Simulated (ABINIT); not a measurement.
# Run report: MoS2, band-structure run (part 2 of 2)

MoS2 (3 atoms in the cell); Kohn-Sham DFT of a periodic cell, PBEsol, JTH PAW PBE v2.0, no spin polarisation (ABINIT 10.8.3); cutoff 544.23 eV, 10×10×10 k-mesh, fermi-dirac of 0.05 eV. The structure derives from an entry of the Crystallography Open Database.

Geometry of the input (Å; fractional positions):
```
1.5800  0.9122  6.1500
-1.5800  0.9122  6.1500
0.0000  -1.8244  6.1500
Mo 0.0000  0.0000  0.0000
S  0.4170  0.4170  0.4170
S  0.2500  0.2500  0.2500
```

What the program printed, continued:
```
--- !DatasetInfo
iteration_state: {dtset: 2, }
dimensions: {natom: 3, nkpt: 14, mband: 23, nsppol: 1, nspinor: 1, nspden: 1, mpw: 1550, }
cutoff_energies: {ecut:  20.0, pawecutdg:  40.0, }
electrons: {nelect:   2.60000000E+01, charge:   0.00000000E+00, occopt:   3.00000000E+00, tsmear:   1.83746611E-03, }
meta: {optdriver: 0, ionmov: 0, optcell: 0, iscf: -2, paral_kgb: 0, }
...

 mkfilename : getden/=0, take file _DEN from output of DATASET   1.

 Real(R)+Recip(G) space primitive vectors, cartesian coordinates (Bohr,Bohr^-1):
 R(1)=  2.9857673  1.7238335 11.6218157  G(1)=  0.1674611  0.0966837  0.0286817
 R(2)= -2.9857673  1.7238335 11.6218157  G(2)= -0.1674611  0.0966837  0.0286817
 R(3)=  0.0000000 -3.4476671 11.6218157  G(3)=  0.0000000 -0.1933675  0.0286817
 Unit cell volume ucvol=  3.5890253E+02 bohr^3
 Angles (23,13,12)=  2.85174998E+01  2.85174998E+01  2.85174998E+01 degrees

 Coarse grid specifications (used for wave-functions):

 getcut: wavevector=  0.0000  0.0000  0.0000  ngfft=  50  50  50
         ecut(hartree)=     20.000   => boxcut(ratio)=   2.04882

 Fine grid specifications (used for densities):

 getcut: wavevector=  0.0000  0.0000  0.0000  ngfft=  72  72  72
         ecut(hartree)=     40.000   => boxcut(ratio)=   2.08681
--------------------------------------------------------------------------------

================================================================================
 Non-SCF case, kpt    1 (  0.00000  0.00000  0.00000), residuals and eigenvalues=
  9.76E-12  2.66E-12  4.07E-12  5.26E-12  6.52E-12  8.03E-12  3.91E-12  7.16E-12
  8.61E-12  7.34E-12  4.06E-12  2.01E-12  3.64E-12  6.34E-12  8.02E-12  5.81E-12
  5.91E-12  7.37E-12  9.82E-12  9.73E-12  1.18E-09  5.10E-08  7.52E-06
 -1.9502E+00 -1.0018E+00 -9.9304E-01 -9.9304E-01 -2.4668E-01 -1.8243E-01
  5.0248E-02  1.8174E-01  1.8174E-01  2.2392E-01  2.2392E-01  2.6335E-01
  2.6559E-01  3.8405E-01  3.8405E-01  4.0005E-01  4.0005E-01  5.0767E-01
  6.0222E-01  6.1667E-01  6.7910E-01  6.7910E-01  7.4528E-01
 Non-SCF case, kpt    2 (  0.06250  0.00000  0.00000), residuals and eigenvalues=
  8.60E-12  3.17E-12  9.96E-12  3.50E-12  6.84E-12  6.99E-12  1.72E-12  8.88E-12
  9.24E-12  2.24E-12  3.19E-12  9.60E-12  7.08E-12  3.64E-12  4.56E-12  3.28E-12
  3.41E-12  7.01E-12  9.05E-12  1.07E-11  3.03E-07  8.40E-07  3.89E-04
 -1.9502E+00 -1.0017E+00 -9.9363E-01 -9.9317E-01 -2.4439E-01 -1.8174E-01
  5.2906E-02  1.7680E-01  1.8411E-01  2.1511E-01  2.2026E-01  2.6288E-01
  2.7027E-01  3.8190E-01  3.8790E-01  3.9205E-01  3.9766E-01  5.1861E-01
  6.1200E-01  6.1852E-01  6.7659E-01  6.8586E-01  7.2914E-01
 Non-SCF case, kpt    3 (  0.12500  0.00000  0.00000), residuals and eigenvalues=
  8.03E-12  4.55E-12  5.95E-12  5.64E-12  1.84E-12  1.88E-12  4.00E-12  8.54E-12
  7.94E-12  3.41E-12  9.14E-12  4.51E-12  3.58E-12  4.00E-12  5.85E-12  6.87E-12
  8.90E-12  3.82E-12  5.72E-12  3.80E-10  9.75E-08  4.11E-06  1.17E-04
 -1.9500E+00 -1.0013E+00 -9.9531E-01 -9.9355E-01 -2.3773E-01 -1.7972E-01
  6.0313E-02  1.6407E-01  1.9097E-01  1.9679E-01  2.1081E-01  2.6203E-01
  2.7255E-01  3.7420E-01  3.8188E-01  3.9053E-01  3.9856E-01  5.4529E-01
  6.1905E-01  6.3544E-01  6.7151E-01  6.9849E-01  7.0483E-01
 Non-SCF case, kpt    4 (  0.18750  0.00000  0.00000), residuals and eigenvalues=
  7.26E-12  2.41E-12  1.84E-12  3.41E-12  4.64E-12  4.97E-12  7.02E-12  3.14E-12
  2.07E-12  7.35E-12  6.26E-12  1.68E-12  4.33E-12  3.97E-12  3.49E-12  6.05E-12
  4.84E-12  5.55E-12  6.64E-12  1.18E-11  5.62E-10  7.84E-08  1.88E-04
 -1.9498E+00 -1.0008E+00 -9.9781E-01 -9.9412E-01 -2.2726E-01 -1.7656E-01
  7.0398E-02  1.4831E-01  1.7599E-01  1.9845E-01  2.0170E-01  2.5770E-01
  2.6524E-01  3.5904E-01  3.8253E-01  3.8997E-01  4.1053E-01  5.7158E-01
  6.2261E-01  6.3871E-01  6.6469E-01  6.9240E-01  7.3231E-01
 Non-SCF case, kpt    5 (  0.25000  0.00000  0.00000), residuals and eigenvalues=
  4.76E-12  8.36E-12  7.47E-12  9.78E-12  4.06E-12  5.10E-12  1.88E-12  1.85E-12
  1.93E-12  6.94E-12  2.54E-12  2.35E-12  2.67E-12  4.31E-12  3.05E-12  5.02E-12
  2.80E-12  8.02E-12  5.16E-12  3.48E-10  1.75E-08  1.06E-06  3.84E-04
 -1.9495E+00 -1.0007E+00 -1.0002E+00 -9.9479E-01 -2.1398E-01 -1.7256E-01
  7.8429E-02  1.3487E-01  1.5544E-01  1.8622E-01  2.1446E-01  2.4817E-01
  2.5304E-01  3.5391E-01  3.7491E-01  4.0412E-01  4.2157E-01  5.7624E-01
  6.0786E-01  6.3400E-01  6.6416E-01  6.9959E-01  7.5755E-01
 Non-SCF case, kpt    6 (  0.31250  0.00000  0.00000), residuals and eigenvalues=
  4.46E-12  3.94E-12  6.31E-12  4.85E-12  5.89E-12  3.87E-12  9.92E-12  7.87E-12
  8.40E-12  2.14E-12  9.14E-12  9.60E-12  2.01E-12  4.31E-12  5.78E-12  5.40E-12
  9.77E-12  9.77E-12  9.81E-12  3.39E-11  2.93E-07  1.78E-06  5.18E-04
 -1.9492E+00 -1.0036E+00 -9.9962E-01 -9.9545E-01 -1.9937E-01 -1.6825E-01
  7.8087E-02  1.2630E-01  1.3843E-01  1.7541E-01  2.2768E-01  2.3673E-01
  2.4438E-01  3.5863E-01  3.6962E-01  4.1838E-01  4.2975E-01  5.6650E-01
  5.8554E-01  6.0094E-01  6.8323E-01  7.0965E-01  7.6301E-01
 Non-SCF case, kpt    7 (  0.37500  0.00000  0.00000), residuals and eigenvalues=
  4.11E-12  6.97E-12  9.53E-12  9.48E-12  8.18E-12  8.48E-12  2.26E-12  7.68E-12
  5.60E-12  7.41E-12  2.57E-12  4.87E-12  5.67E-12  6.19E-12  5.41E-12  9.70E-12
  4.07E-12  8.42E-12  6.91E-12  7.07E-12  1.10E-08  2.82E-06  1.29E-05
 -1.9489E+00 -1.0060E+00 -9.9911E-01 -9.9601E-01 -1.8554E-01 -1.6433E-01
  7.0595E-02  1.1564E-01  1.2998E-01  1.6715E-01  2.2908E-01  2.3892E-01
  2.4368E-01  3.6736E-01  3.6842E-01  4.2888E-01  4.3483E-01  5.4213E-01
  5.6537E-01  5.8397E-01  6.7667E-01  7.2078E-01  7.4076E-01
 Non-SCF case, kpt    8 (  0.43750  0.00000  0.00000), residuals and eigenvalues=
  4.55E-12  4.03E-12  3.89E-12  6.22E-12  2.17E-12  6.28E-12  6.69E-12  9.97E-12
  5.15E-12  6.41E-12  3.43E-12  7.22E-12  8.42E-12  7.91E-12  7.24E-12  8.90E-12
  2.83E-12  4.04E-12  6.23E-12  3.37E-12  2.59E-09  1.52E-06  2.19E-06
 -1.9487E+00 -1.0076E+00 -9.9877E-01 -9.9639E-01 -1.7524E-01 -1.6161E-01
  6.2942E-02  1.0620E-01  1.2504E-01  1.6200E-01  2.2479E-01  2.4626E-01
  2.4982E-01  3.6736E-01  3.7854E-01  4.3446E-01  4.3742E-01  5.1184E-01
  5.5711E-01  5.7914E-01  6.6685E-01  7.2036E-01  7.2311E-01
 Non-SCF case, kpt    9 (  0.50000  0.00000  0.00000), residuals and eigenvalues=
  7.54E-12  6.59E-12  2.48E-12  7.44E-12  8.59E-12  2.01E-12  1.80E-12  2.66E-12
  6.98E-12  4.39E-12  2.81E-12  6.62E-12  3.85E-12  4.40E-12  7.50E-12  6.90E-12
  9.38E-12  5.59E-12  5.56E-12  1.21E-11  9.07E-09  1.76E-05  3.68E-06
 -1.9487E+00 -1.0082E+00 -9.9865E-01 -9.9652E-01 -1.7133E-01 -1.6068E-01
  5.9841E-02  1.0274E-01  1.2294E-01  1.6025E-01  2.2337E-01  2.4876E-01
  2.5362E-01  3.6771E-01  3.8328E-01  4.3605E-01  4.3819E-01  4.9893E-01
  5.5486E-01  5.7819E-01  6.6229E-01  7.1634E-01  7.1965E-01
 Non-SCF case, kpt   10 (  0.50000  0.03627 -0.03627), residuals and eigenvalues=
  5.05E-12  4.31E-12  5.48E-12  3.82E-12  6.32E-12  2.01E-12  9.94E-12  3.14E-12
  2.83E-12  7.91E-12  4.55E-12  5.59E-12  7.20E-12  6.19E-12  9.82E-12  7.45E-12
  3.16E-12  3.71E-12  6.60E-12  7.95E-12  4.56E-09  1.32E-07  1.73E-05
 -1.9487E+00 -1.0079E+00 -9.9861E-01 -9.9701E-01 -1.7027E-01 -1.6014E-01
  6.2779E-02  9.9919E-02  1.2333E-01  1.6147E-01  2.2242E-01  2.3324E-01
  2.6056E-01  3.6734E-01  3.8430E-01  4.2806E-01  4.4157E-01  5.0199E-01
  5.6986E-01  5.8654E-01  6.6693E-01  6.9471E-01  7.3074E-01
 Non-SCF case, kpt   11 (  0.50000  0.07253 -0.07253), residuals and eigenvalues=
  4.09E-12  7.51E-12  3.10E-12  4.49E-12  8.06E-12  6.12E-12  4.02E-12  3.81E-12
  9.36E-12  7.02E-12  9.59E-12  7.49E-12  9.61E-12  2.94E-12  5.96E-12  9.77E-12
  2.18E-12  6.65E-12  7.83E-12  4.16E-12  3.11E-10  1.35E-08  1.90E-05
 -1.9486E+00 -1.0072E+00 -9.9851E-01 -9.9836E-01 -1.6740E-01 -1.5874E-01
  7.1284E-02  9.2329E-02  1.2492E-01  1.6521E-01  2.0673E-01  2.1934E-01
  2.6558E-01  3.6342E-01  3.8958E-01  4.1235E-01  4.5132E-01  5.1008E-01
  6.0202E-01  6.0839E-01  6.6145E-01  6.8418E-01  7.3636E-01
 Non-SCF case, kpt   12 (  0.50000  0.10880 -0.10880), residuals and eigenvalues=
  5.33E-12  4.69E-12  9.40E-12  2.50E-12  3.08E-12  3.90E-12  5.27E-12  2.69E-12
  4.25E-12  8.58E-12  8.04E-12  4.62E-12  3.90E-12  4.48E-12  4.35E-12  3.29E-12
  4.21E-12  6.08E-12  8.50E-12  2.72E-11  8.26E-11  4.86E-07  1.07E-05
 -1.9486E+00 -1.0061E+00 -1.0002E+00 -9.9838E-01 -1.6359E-01 -1.5711E-01
  8.2718E-02  8.5053E-02  1.2706E-01  1.7016E-01  1.7873E-01  2.1182E-01
  2.7141E-01  3.5476E-01  3.9484E-01  4.0566E-01  4.6093E-01  5.2126E-01
  6.1856E-01  6.3118E-01  6.4713E-01  7.1075E-01  7.3082E-01
 Non-SCF case, kpt   13 (  0.50000  0.14507 -0.14507), residuals and eigenvalues=
  3.04E-12  4.40E-12  6.40E-12  6.01E-12  8.78E-12  1.28E-12  7.82E-12  6.15E-12
  1.94E-12  8.16E-12  3.43E-12  6.36E-12  2.51E-12  5.51E-12  6.76E-12  8.62E-12
  4.79E-12  3.18E-12  5.73E-12  2.62E-10  3.34E-08  1.69E-06  1.37E-04
 -1.9485E+00 -1.0049E+00 -1.0021E+00 -9.9828E-01 -1.6027E-01 -1.5621E-01
  7.6882E-02  1.0032E-01  1.2673E-01  1.5423E-01  1.7539E-01  2.0437E-01
  2.7847E-01  3.4564E-01  3.9218E-01  4.1482E-01  4.6608E-01  5.3228E-01
  5.9135E-01  6.4049E-01  6.8231E-01  7.0771E-01  7.5230E-01
 Non-SCF case, kpt   14 (  0.50000  0.18133 -0.18133), residuals and eigenvalues=
  3.77E-12  8.61E-12  9.53E-12  9.19E-12  4.02E-12  3.45E-12  6.78E-12  9.69E-12
  5.11E-12  3.29E-12  8.62E-12  8.80E-12  6.48E-12  4.97E-12  4.01E-12  2.97E-12
  8.39E-12  9.96E-12  5.44E-12  7.42E-09  3.71E-07  4.54E-06  4.78E-04
 -1.9485E+00 -1.0047E+00 -1.0024E+00 -9.9827E-01 -1.5919E-01 -1.5694E-01
  7.6231E-02  1.0647E-01  1.2797E-01  1.4749E-01  1.6984E-01  2.0616E-01
  2.7995E-01  3.4510E-01  3.9273E-01  4.2043E-01  4.6571E-01  5.3939E-01
  5.7081E-01  6.4500E-01  6.9656E-01  7.0736E-01  7.3675E-01

--- !ResultsGS
iteration_state: {dtset: 2, }
comment   : Summary of ground state results
lattice_vectors:
- [  2.9857673,   1.7238335,  11.6218157, ]
- [ -2.9857673,   1.7238335,  11.6218157, ]
- [  0.0000000,  -3.4476671,  11.6218157, ]
lattice_lengths: [  12.12242,   12.12242,   12.12242, ]
lattice_angles: [ 28.517,  28.517,  28.517, ] # degrees, (23, 13, 12)
lattice_volume:   3.5890253E+02
convergence: {deltae:  0.000E+00, res2:  0.000E+00, residm:  9.972E-12, diffor:  0.000E+00, }
etotal    :  -8.95555359E+01
entropy   :   0.00000000E+00
fermie    :   3.24770643E-01
cartesian_stress_tensor: null
pressure_GPa: null
xred      :
- [  0.0000E+00,   0.0000E+00,   0.0000E+00, Mo]
- [  4.1700E-01,   4.1700E-01,   4.1700E-01,  S]
- [  2.5000E-01,   2.5000E-01,   2.5000E-01,  S]
cartesian_forces: null
force_length_stats: {min: null, max: null, mean: null, }
...

 Integrated electronic density in atomic spheres:
 ------------------------------------------------
 Atom  Sphere_radius  Integrated_density
    1        2.20740         11.30546796
    2        1.90380          3.58850225
    3        1.90380          3.59406873

================================================================================

 ----iterations are completed or convergence reached----

 Mean square residual over all n,k,spin=   56.942E-13; max=  99.719E-13
 reduced coordinates (array xred) for    3 atoms
       0.000000000000      0.000000000000      0.000000000000
       0.417000000000      0.417000000000      0.417000000000
       0.250000000000      0.250000000000      0.250000000000

 cartesian coordinates (angstrom) at end:
    1      0.00000000000000     0.00000000000000     0.00000000000000
    2      0.00000000000000     0.00000000001186     7.69364999973191
    3      0.00000000000000     0.00000000000711     4.61249999983927
 length scales= 12.122417576345 12.122417576345 12.122417576156 bohr
              =  6.414907118100  6.414907118100  6.414907118000 angstroms
 Eigenvalues (   eV  ) for nkpt=  14  k points:
 kpt#   1, nband= 23, wtk=  1.00000, kpt=  0.0000  0.0000  0.0000 (reduced coord)
 -53.06878  -27.25958  -27.02199  -27.02199   -6.71243   -4.96412    1.36731    4.94549
   4.94549    6.09328    6.09328    7.16616    7.22699   10.45059   10.45059   10.88580
  10.88580   13.81441   16.38729   16.78036   18.47923   18.47923   20.28005
 kpt#   2, nband= 23, wtk=  1.00000, kpt=  0.0625  0.0000  0.0000 (reduced coord)
 -53.06717  -27.25637  -27.03813  -27.02562   -6.65028   -4.94536    1.43965    4.81093
   5.00999    5.85338    5.99367    7.15346    7.35438   10.39191   10.55533   10.66829
  10.82093   14.11219   16.65343   16.83076   18.41093   18.66323   19.84104
 kpt#   3, nband= 23, wtk=  1.00000, kpt=  0.1250  0.0000  0.0000 (reduced coord)
 -53.06261  -27.24723  -27.08389  -27.03596   -6.46897   -4.89055    1.64121    4.46454
   5.19650    5.35505    5.73650    7.13024    7.41640   10.18238   10.39139   10.62685
  10.84536   14.83819   16.84527   17.29133   18.27281   19.00682   19.17943
 kpt#   4, nband= 23, wtk=  1.00000, kpt=  0.1875  0.0000  0.0000 (reduced coord)
 -53.05576  -27.23352  -27.15176  -27.05140   -6.18415   -4.80437    1.91561    4.03565
   4.78905    5.40005    5.48841    7.01239    7.21748    9.76996   10.40917   10.61154
  11.17122   15.55355   16.94207   17.38031   18.08726   18.84107   19.92714
 kpt#   5, nband= 23, wtk=  1.00000, kpt=  0.2500  0.0000  0.0000 (reduced coord)
 -53.04768  -27.23090  -27.21730  -27.06954   -5.82271   -4.69562    2.13415    3.66999
   4.22962    5.06726    5.83588    6.75309    6.88561    9.63050   10.20194   10.99679
  11.47161   15.68031   16.54068   17.25202   18.07270   19.03682   20.61407
 kpt#   6, nband= 23, wtk=  1.00000, kpt=  0.3125  0.0000  0.0000 (reduced coord)
 -53.03958  -27.30907  -27.20103  -27.08762   -5.42510   -4.57823    2.12485    3.43690
   3.76684    4.77328    6.19550    6.44188    6.64987    9.75869   10.05777   11.38477
  11.69401   15.41528   15.93327   16.35254   18.59170   19.31059   20.76253
 kpt#   7, nband= 23, wtk=  1.00000, kpt=  0.3750  0.0000  0.0000 (reduced coord)
 -53.03270  -27.37460  -27.18721  -27.10289   -5.04881   -4.47153    1.92098    3.14684
   3.53681    4.54838    6.23360    6.50130    6.63074    9.99630   10.02523   11.67044
  11.83220   14.75212   15.38450   15.89067   18.41301   19.61342   20.15698
 kpt#   8, nband= 23, wtk=  1.00000, kpt=  0.4375  0.0000  0.0000 (reduced coord)
 -53.02810  -27.41803  -27.17795  -27.11307   -4.76853   -4.39772    1.71274    2.88976
   3.40253    4.40817    6.11697    6.70097    6.79787    9.99625   10.30057   11.82239
  11.90273   13.92789   15.15961   15.75917   18.14585   19.60197   19.67686
 kpt#   9, nband= 23, wtk=  1.00000, kpt=  0.5000  0.0000  0.0000 (reduced coord)
 -53.02649  -27.43321  -27.17470  -27.11664   -4.66214   -4.37238    1.62835    2.79568
   3.34538    4.36061    6.07826    6.76923    6.90139   10.00596   10.42947   11.86543
  11.92376   13.57647   15.09846   15.73335   18.02194   19.49264   19.58270
 kpt#  10, nband= 23, wtk=  1.00000, kpt=  0.5000  0.0363 -0.0363 (reduced coord)
 -53.02595  -27.42666  -27.17363  -27.12998   -4.63331   -4.35762    1.70831    2.71892
   3.35586    4.39374    6.05237    6.34675    7.09021    9.99591   10.45736   11.64805
  12.01565   13.65973   15.50661   15.96062   18.14814   18.90392   19.88452
 kpt#  11, nband= 23, wtk=  1.00000, kpt=  0.5000  0.0725 -0.0725 (reduced coord)
 -53.02455  -27.40764  -27.17082  -27.16681   -4.55505   -4.31942    1.93973    2.51239
   3.39933    4.49559    5.62532    5.96843    7.22687    9.88928   10.60102   11.22074
  12.28103   13.87989   16.38175   16.55519   17.99902   18.61735   20.03750
 kpt#  12, nband= 23, wtk=  1.00000, kpt=  0.5000  0.1088 -0.1088 (reduced coord)
 -53.02280  -27.37828  -27.21808  -27.16733   -4.45154   -4.27526    2.25087    2.31441
   3.45749    4.63029    4.86347    5.76403    7.38552    9.65356   10.74414   11.03860
  12.54259   14.18411   16.83192   17.17542   17.60939   19.34052   19.88659
 kpt#  13, nband= 23, wtk=  1.00000, kpt=  0.5000  0.1451 -0.1451 (reduced coord)
 -53.02146  -27.34427  -27.26860  -27.16465   -4.36120   -4.25057    2.09207    2.72979
   3.44844    4.19685    4.77252    5.56127    7.57759    9.40544   10.67167   11.28779
  12.68270   14.48396   16.09144   17.42872   18.56660   19.25780   20.47123
 kpt#  14, nband= 23, wtk=  1.00000, kpt=  0.5000  0.1813 -0.1813 (reduced coord)
 -53.02133  -27.33822  -27.27622  -27.16440   -4.33191   -4.27062    2.07436    2.89722
   3.48211    4.01329    4.62168    5.60986    7.61796    9.39059   10.68665   11.44037
  12.67249   14.67742   15.53255   17.55145   18.95437   19.24828   20.04792

== END DATASET(S) ==============================================================
================================================================================

 -outvars: echo values of variables after computation  --------
            acell      1.2122417576E+01  1.2122417576E+01  1.2122417576E+01 Bohr
           etotal1    -8.9555535878E+01
            fcart1    -2.6454471453E-19 -5.9256301046E-14  1.6914690952E-03
                      -2.9209755467E-19 -1.3771149864E-13  3.9309865927E-03
                       5.5664226920E-19  1.9696779968E-13 -5.6224556879E-03
            rprim      2.4630130580E-01  1.4220212520E-01  9.5870444990E-01
                      -2.4630130580E-01  1.4220212520E-01  9.5870444990E-01
                       0.0000000000E+00 -2.8440425040E-01  9.5870444990E-01
           strten1     1.3719834430E-05  1.3719835097E-05 -8.5159026151E-05
                      -2.4934543013E-13  0.0000000000E+00  0.0000000000E+00
           xangst      0.0000000000E+00  0.0000000000E+00  0.0000000000E+00
                       4.7842516902E-17  1.1859794830E-11  7.6936499997E+00
                       0.0000000000E+00  7.1100996618E-12  4.6124999998E+00
             xred      0.0000000000E+00  0.0000000000E+00  0.0000000000E+00
                       4.1700000000E-01  4.1700000000E-01  4.1700000000E-01
                       2.5000000000E-01  2.5000000000E-01  2.5000000000E-01
 Calculation completed.
```

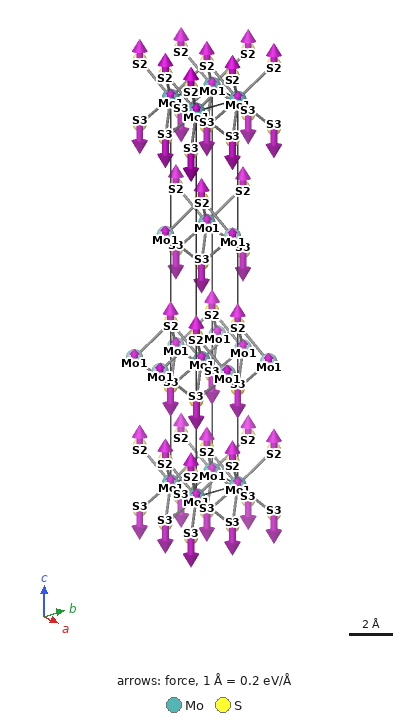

Forces on the atoms as pink arrows (ball-and-stick view of the cell 3 times as large as that of the calculation, set on its symmetry axes, seen slightly off an axis; neighbours outside the cell are drawn fainter; atoms are numbered from 1 in the order of the input). The largest act on S3 (0.29 eV/Å); S2 (0.20 eV/Å); Mo1 (0.09 eV/Å). The geometry is not a stationary point of this energy.

Timing: the PBEsol band structure behind this (3 atoms in its input) took 5.9 min of wall time on one thread of Arm Neoverse V1. Command: `abinit run.abi > log 2>&1`. The host was shared with other jobs.
